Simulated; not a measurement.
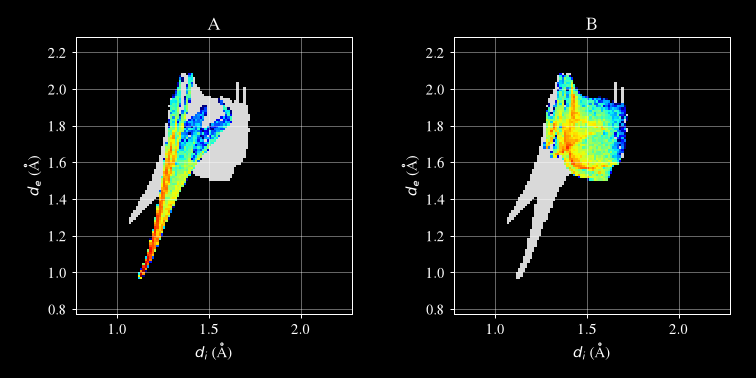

Fingerprint plots of the Hirshfeld surface computed for one CO₃ unit (covalently bonded non-metal atoms) in MgCdC2O6 (R-3, No. 148), each panel colouring one kind of contact over the whole plot in grey. The kinds are O···Mg, O···O, in shuffled order.

The surface is where the fragment's share of the procrystal density (the sum of the densities of spherically averaged neutral Hartree-Fock atoms) equals one half. d_i and d_e are the distances from the surface to the nearest nucleus inside and outside. From Rb on the atoms have core potentials, so only their outer electrons count.

Source of the atomic positions: coordinates from a relaxation (final pressure about 1.9 GPa) with DFT, PAW plane waves, pbe.

Space group R-3:H (No. 148). a = 4.814 Å, b = 4.814 Å, c = 15.761 Å, α = 90.00°, β = 90.00°, γ = 120.00°
```csv
atom,site,symmetry,x,y,z
Cd,3a,-3.,0.0000,0.0000,0.0000
Mg,3b,-3.,0.3333,0.6667,0.1667
C,6c,3.,0.6667,0.3333,0.0886
O,18f,1,0.9483,0.3618,0.0881
```

> Which panel shows which contact, and what share of the surface does each take?

A: O···Mg, 28 % of the area, smallest d_i + d_e about 2.1 Å. B: O···O, 32 % of the area, smallest d_i + d_e about 2.9 Å.

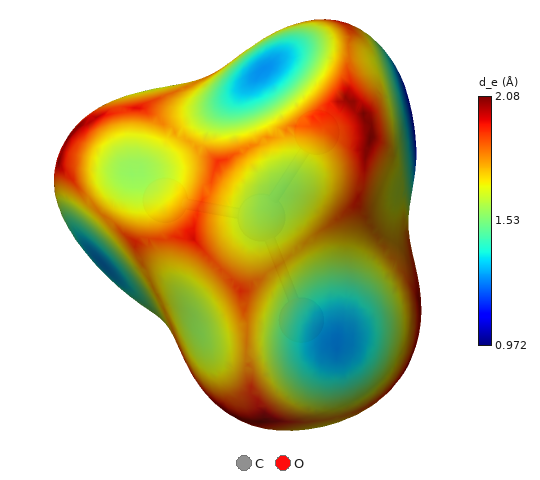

Hirshfeld surface computed for one CO₃ unit (covalently bonded non-metal atoms) in MgCdC2O6 in space group R-3, coloured by d_e.

The run behind this (10 atoms in its input) took 2 min of wall time on 2 threads of Arm Neoverse V1, with a peak memory of 0.48 GiB. Command: `dft run input.yaml --threads 2 --pin off --max-ram 3584MiB --backend cpu --events-out ev --progress --plain --runs-dir out`. The host was shared with other jobs. The program was a development build.
